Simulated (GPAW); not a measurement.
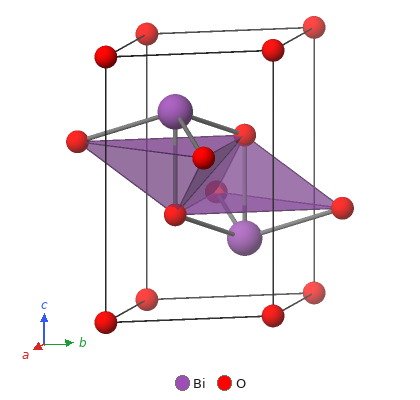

Bi2O3, space group P-3m1 (No. 164), a = 3.854 Å, b = 3.854 Å, c = 5.927 Å, α = 90.00°, β = 90.00°, γ = 120.00°. Origin: a cell listed in the Materials Project, as set up for an electronic-structure calculation. Forms under 0.4 % of the area are left out.

Estimate the growth shape by the BFDH rule (face distance proportional to 1/d, absences counted).

The forms computed, by share of the surface:

```json
{"form": "{100}", "faces": "6", "d (Å)": "3.337", "share of area (%)": "53.0"}
{"form": "{001}", "faces": "2", "d (Å)": "5.927", "share of area (%)": "47.0"}
```

Widths along a, b and c stand as 1.00 : 1.00 : 0.49.

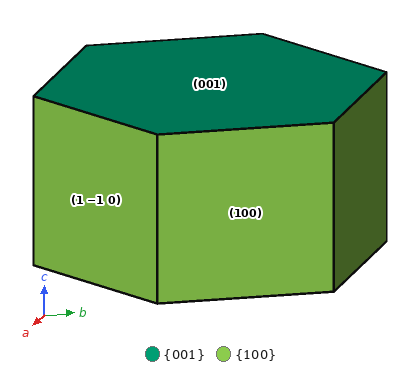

The computed shape, faces indexed. The rule is geometric and ignores bonding and growth conditions.

The PBE single point behind this (5 atoms in its input) took 2.3 min of wall time on one thread of Arm Neoverse V1. The host was shared with other jobs.
